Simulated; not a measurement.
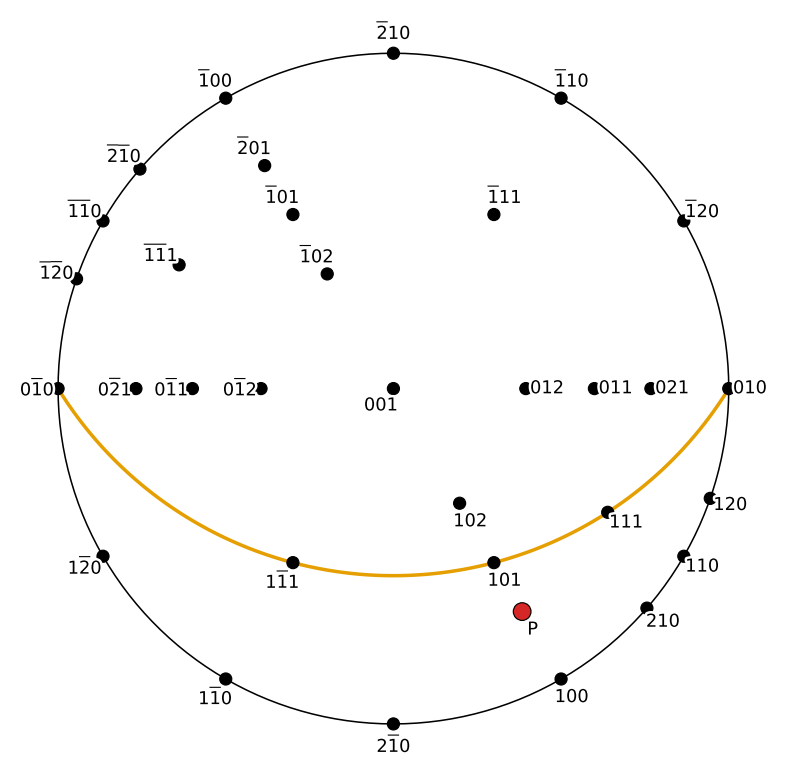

For AlGaN₂, the input geometry of an electronic-structure calculation (not necessarily at equilibrium): stereographic projection of plane normals (upper hemisphere) centred on (0 0 1). The drawing is computed from the coordinates (standard cell, symmetry found to 0.002 Å).

a = 3.143 Å, b = 3.143 Å, c = 5.093 Å, α = 90.00°, β = 90.00°, γ = 120.00°.

Question: Index the pole marked P.

Answer: P is (2 0 1), in four indices (2 0 −2 1), 75.0° from the centre.

Question: Which zone does the coloured great circle trace?

Answer: The zone [1 0 −1]: its poles satisfy h − l = 0.

Question: What is the angle between the normals of (−1 −1 0) and (0 −1 2), and what are their d_hkl = 1/|g|?

Answer: 53.7°; d = 1.572 Å and 1.860 Å.

Cost: the HSE06 single point behind this (4 atoms in its input) took 17 s on 4 threads of Arm Neoverse N1, with a peak memory of 0.84 GiB. The host was shared, so the time is rough. The program was a development build.
